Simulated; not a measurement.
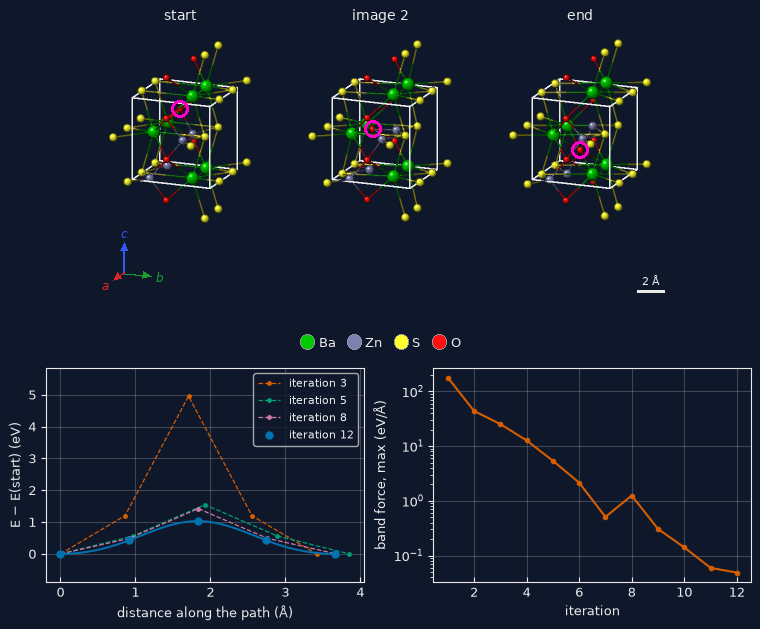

A search for the minimum-energy path of a defect cell of composition Ba4Zn4S4O3 with an O vacancy (15 atoms in the cell) by the nudged elastic band. Images are numbered from 0 (start) to 4 (end). The plot follows the band through its iterations. The picture is a ball-and-stick view of the simulation cell (origin moved), seen slightly off an axis. The moving atom is ringed, with any periodic copies. Bonds to atoms that aren't drawn are left out.

The calculation used an electronic-structure code, DFT, PAW plane waves, PBE.

Input
```yaml
crystal:
  lattice:
    - [8.000364, 0.0, 0.0]
    - [2.000091, -6.489151, 0.0]
    - [0.0, 0.0, -6.17661]
  atoms:
    - { symbol: Ba, position: [0.19353891, 0.21864984, 0.74665505] }
    - { symbol: Ba, position: [0.30013402, 0.78743675, 0.25781827] }
    - { symbol: Zn, position: [0.04585961, 0.80511631, 0.75123013] }
    - { symbol: Zn, position: [0.44928899, 0.19559695, 0.24870333] }
    - { symbol: S, position: [0.34818421, 0.60990509, 0.75316027] }
    - { symbol: S, position: [0.15161592, 0.38504021, 0.25598118] }
    - { symbol: O, position: [0.00184856, 0.00341266, 0.49464537] }
    - { symbol: Ba, position: [0.69381922, 0.21778827, 0.75055689] }
    - { symbol: Ba, position: [0.80083061, 0.78542453, 0.24971149] }
    - { symbol: Zn, position: [0.54513305, 0.80466539, 0.75506947] }
    - { symbol: Zn, position: [0.95197636, 0.19361928, 0.24709984] }
    - { symbol: S, position: [0.84626195, 0.60436361, 0.75130414] }
    - { symbol: S, position: [0.65005678, 0.39299044, 0.24826608] }
    - { symbol: O, position: [0.50111647, -0.00038594, -0.00162476] }
    - { symbol: O, position: [0.50256603, 0.00066393, 0.49437386] }
kpoints:
  mp_grid: { grid: [2, 2, 2] }
magnetization:
  spin_polarized: false
scf:
  occupations: { method: fermi_dirac, width: 0.1 }
hamiltonian:
  pseudopotentials: { kind: paw }
  xc: pbe
basis:
  ecutwfc: 420
neb:
  images: 3
  relax_end_points: true
  climbing: true
  f_tol: 0.05
  max_iterations: 40
  order_check: false
  final_atoms:
    - { symbol: Ba, position: [0.19353891, 0.21864984, 0.74665505] }
    - { symbol: Ba, position: [0.30013402, 0.78743675, 0.25781827] }
    - { symbol: Zn, position: [0.04585961, 0.80511631, 0.75123013] }
    - { symbol: Zn, position: [0.44928899, 0.19559695, 0.24870333] }
    - { symbol: S, position: [0.34818421, 0.60990509, 0.75316027] }
    - { symbol: S, position: [0.15161592, 0.38504021, 0.25598118] }
    - { symbol: O, position: [0.00287996, -0.0020448, 0.00150448] }
    - { symbol: Ba, position: [0.69381922, 0.21778827, 0.75055689] }
    - { symbol: Ba, position: [0.80083061, 0.78542453, 0.24971149] }
    - { symbol: Zn, position: [0.54513305, 0.80466539, 0.75506947] }
    - { symbol: Zn, position: [0.95197636, 0.19361928, 0.24709984] }
    - { symbol: S, position: [0.84626195, 0.60436361, 0.75130414] }
    - { symbol: S, position: [0.65005678, 0.39299044, 0.24826608] }
    - { symbol: O, position: [0.50111647, -0.00038594, -0.00162476] }
    - { symbol: O, position: [0.50256603, 0.00066393, 0.49437386] }
```

Launched with:
```bash
dft run input.yaml --threads 4 --pin off --max-ram 8192MiB --backend cpu --events-out ev --progress --plain --runs-dir out
```

**Judge this run.**

The run is converged, with reservations. The band converged in 12 iterations. The largest component of the band force went from 180 to 0.049 eV/Å. The climbing image converged on the top of the path. Its curvatures weren't checked. The first iteration put the highest image at 39.22 eV. The barrier is about 1.03 eV in both directions, with image 2 at the top; the ends have the same energy.

Limits of the set-up: the periodic images lie only 6.2 Å apart, so the values are limited by the cell's size.

Cost: 4.3 min on 4 threads of Arm Neoverse V1 (shared host), peak memory 1.5 GiB.
